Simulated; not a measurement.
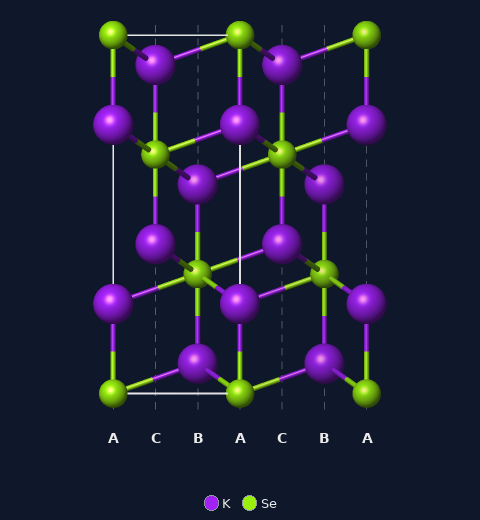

The picture looks along a close-packed row of the hexagonal mesh; [111] points upwards. The dashed lines mark the three columns A (0, 0), B (1/3, 2/3) and C (2/3, 1/3). The box is the hexagonal cell of the face-centred cubic lattice. The sequence starts with the first layer at or above the cell's origin.

K2Se (space group Fm-3m, No. 225). Coordinates: a calculation's input that goes back to an entry of the Crystallography Open Database (an earlier step may have relaxed or displaced it).

Q: Give the sequence of layers in one repeat, with element and column.

A: Se(A) – K(B) – K(A) – Se(B) – K(C) – K(B) – Se(C) – K(A) – K(C) (nine layers in 13.30 Å).

Q: How are the Se layers alone stacked?

A: Se layers alone: ABC, the cubic close-packed type.

Q: Which positions between or in the Se layers do the other atoms fill?

A: K: six tetrahedral sites in each hexagonal cell.

Heights of the layers:

```csv
layer,atoms (column),height (Å),to next (Å)
1,Se(A),0.00,1.11
2,K(B),1.11,2.22
3,K(A),3.32,1.11
4,Se(B),4.43,1.11
5,K(C),5.54,2.21
6,K(B),7.76,1.11
7,Se(C),8.86,1.11
8,K(A),9.97,2.22
9,K(C),12.19,1.11
```

Timing: the PBE single point behind this (3 atoms in its input) needed 1.3 s of wall time on one thread (processor not recorded). Launch command: `dft run input.yaml --threads 1 --pin off --max-ram 1228MiB --backend cpu --events-out ev --progress --plain --runs-dir out`. The program was a development build.
